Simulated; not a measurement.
Take the following structure.

```yaml
crystal:
  lattice:
    - [4.24337, 0.00000, 0.00000]
    - [-2.12168, 3.67486, 0.00000]
    - [0.00000, 0.00000, 6.92893]
  atoms:
    - { symbol: Cd, position: [0.00000, 0.00000, 0.48878] }
    - { symbol: Cd, position: [0.33333, 0.66667, 0.01067] }
    - { symbol: Se, position: [0.33333, 0.66667, 0.62693] }
    - { symbol: S, position: [0.00000, 0.00000, 0.12161] }
```

Question: Summarise the structure in words.

Answer: It has the composition Cd2SeS. Space group: P3m1 (No. 156). Lattice: primitive hexagonal. Atoms per cell: 4 (2 Cd, 1 Se, 1 S). Each Se has four Cd in a tetrahedral arrangement at 2.63 to 2.66 Å. S bonds to four Cd in a tetrahedral arrangement at 2.54 to 2.57 Å. Cd takes two kinds of site: 1a with three Se and one S in a tetrahedral arrangement (2.63 Å to Se, 2.54 Å to S); 1b with three S and one Se in a tetrahedral arrangement (2.57 Å to S, 2.66 Å to Se). The bonds build a three-dimensional framework.

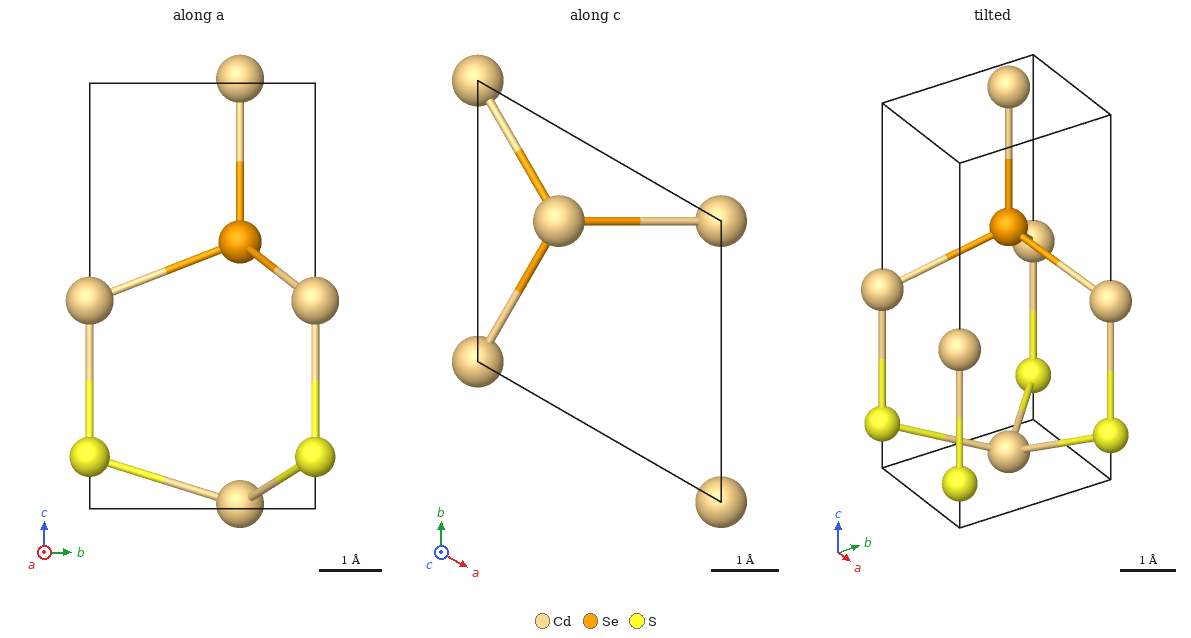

An orthographic ball-and-stick view of the structure, along the a axis, along the c axis and slightly off an axis. Atoms at the boundary of the conventional unit cell (the box) are drawn once for each face, edge or corner they touch.

The model was built from a structure listed in the Materials Project. It was relaxed at fixed volume with DFT PBE, scalar-relativistic, plane waves, PAW.

The PBE fixed-volume relaxation behind this (4 atoms in its input) took 17 s of wall time on one thread of Intel Xeon 6975P-C (Granite Rapids), with a peak memory of 0.46 GiB. Launch command: `dft run input.yaml --threads 1 --pin off --max-ram 2560MiB --backend cpu --events-out ev --progress --plain --runs-dir out`. The host was shared, and the program was a development build.
